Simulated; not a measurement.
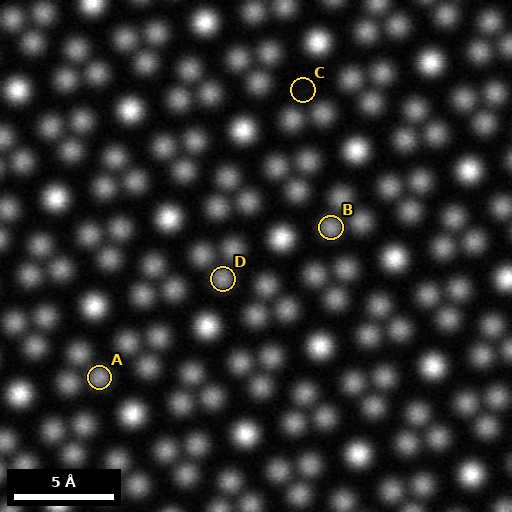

Z-contrast image of Ge (R-3, No. 148) along [001]. Simulation: incoherent imaging, intensity Z^1.8 per atom, probe width 0.88 Å, thin sample. The display is stretched by a gamma of 0.8; percentages refer to the linear signal. Shot noise and a slight drift were added.

The sample is 1 repeat (6.0 Å) thick. One point defect was put into the perfect crystal, without relaxing the atoms around it. Brightness is counted from the darkest point of the image. Host structure: the geometry relaxed with DFT PBE, scalar-relativistic, plane waves, PAW.

Q: Which ringed column holds the defect, and does it scatter more or less than its equals?

C; it scatters less. The column holds 1 atom (Ge) through the sample, and one Ge atom is replaced by C, so its peak vanishes.

Timing: the PBE cell relaxation behind this (8 atoms in its input) needed 61 s of wall time on 4 threads (processor not recorded). The program was a development build.
